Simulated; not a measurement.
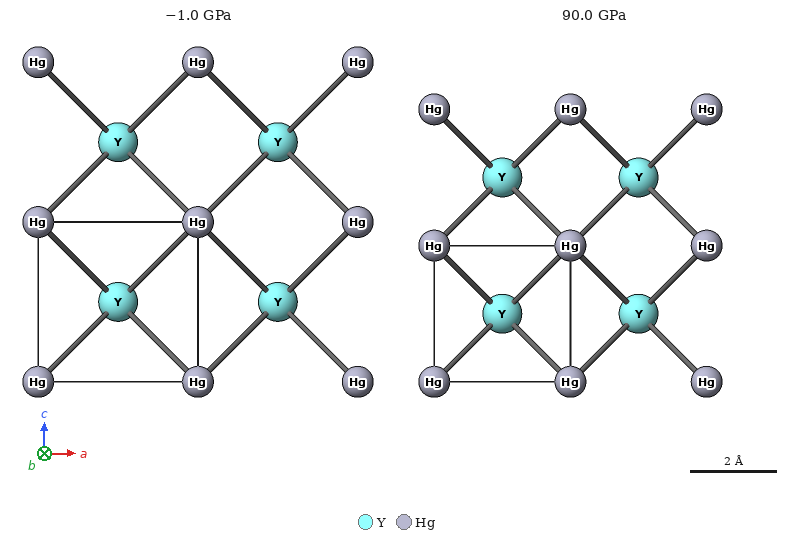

A crystal of YHg (set up in Pm-3m), relaxed (cell and atoms) at several target pressures. The picture shows the first and the last member. A ball-and-stick model of the cell of the calculation, repeated 2 × 1 × 2 with one cell outlined, seen along the b axis.

Computed with an electronic-structure code: DFT r2SCAN, scalar-relativistic, plane waves, PAW. Set-up: plane-wave cutoff 500 eV; k-point mesh 12 × 12 × 12 at −1.0 to 50.0, 14 × 14 × 14 at 90.0 GPa; occupations gaussian; smearing width 0.1 eV; no spin polarisation; cell and atoms relaxed; force threshold 0.008 eV/Å.

```csv
pressure (GPa),volume (Å³/atom),a (Å)
−1.0,25.770,3.721
0.0,25.421,3.705
1.0,25.078,3.688
4.0,?,?
12.0,22.459,3.555
25.0,20.528,3.450
50.0,18.194,3.314
90.0,15.974,3.173
```

Estimate the missing row from the others, and compare with the calculation.

Murnaghan's form V = V₀(1 + B′P/B₀)^(−1/B′), with V₀ = 25.421 Å³ from the row at zero pressure, fits the other rows with B₀ = 78.6 GPa and B′ = 3.46 (largest miss 0.032 Å³). At 4.0 GPa it gives 25.421 × (1 + 3.46 × 4.0/78.6)^(−1/3.46) = 24.257 Å³ per atom. The calculation gives 24.205 Å³/atom (a = 3.645 Å). The estimate is 0.052 Å³/atom too high. From the first member to the last: Y–Y 3.721 → 3.173 Å, Hg–Y 3.223 → 2.748 Å.

The whole series:

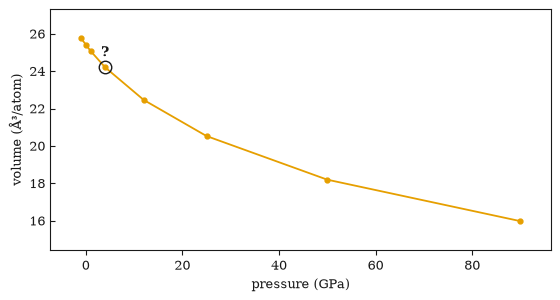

Run times: 8 of the runs behind this (inputs of 2 atoms) took 46 to 84 s of wall time each (median 77 s), on one thread of Arm Neoverse V1 (where recorded). For example: r2SCAN cell relaxation, 46 s. Some hosts were shared, so the times are rough. The program was a development build.
